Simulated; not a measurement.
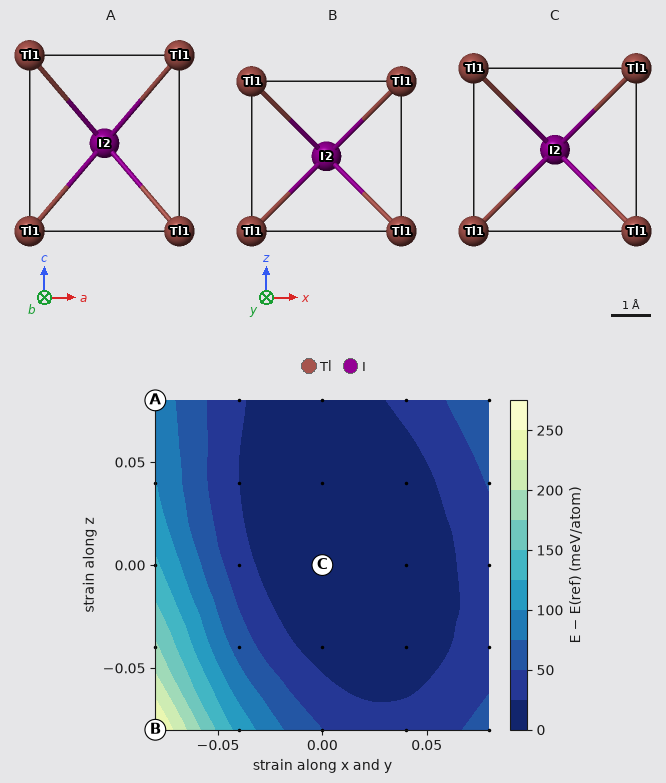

A scan of solid TlI (Pm-3m): the cell is strained equally along x and y and separately along z, with the atoms kept at their fractional coordinates. x, y and z are the Cartesian axes of the input. The map is interpolated between the computed points (dots). The lettered frames are marked on it. Style: ball-and-stick. Shown: the cell of the calculation, along the b axis.

Level of theory: DFT r2SCAN, scalar-relativistic, plane waves, PAW. (plane-wave cutoff 500 eV; k-point mesh 6 × 6 × 6; occupations gaussian; smearing width 0.05 eV; no spin polarisation). Energies (free energies at the smearing named) are counted from the cell as listed in its source, which wasn't relaxed.

Q: What does the map show?

A: In pairs of (strain along x and y; strain along z): the lowest computed point lies at (0.000, 0.000) (0.0 meV/atom), the highest at (−0.080, −0.080) (255.2 meV/atom). The valley is tilted: raising the in-plane strain is made harder by raising the strain along z. Over the ranges scanned the energy rises more along the first axis, the in-plane strain. The pressure runs from −2.4 GPa at (0.080, 0.080) to 11.6 GPa at (−0.080, −0.080). The frames lie at A (−0.080, 0.080): 90.3 meV/atom, B (−0.080, −0.080): 255.2 meV/atom, C (0.000, 0.000): 0.0 meV/atom.

Time and hardware: 25 of the runs behind this (r2SCAN single point; inputs of 2 atoms) took 4.2 to 13 s of wall time each (median 8 s), on one thread of Arm Neoverse V1. Launch command: `dft run input.yaml --threads 1 --pin off --max-ram 2560MiB --backend cpu --events-out ev --progress --plain --runs-dir out`. The hosts were shared, and the program was a development build.
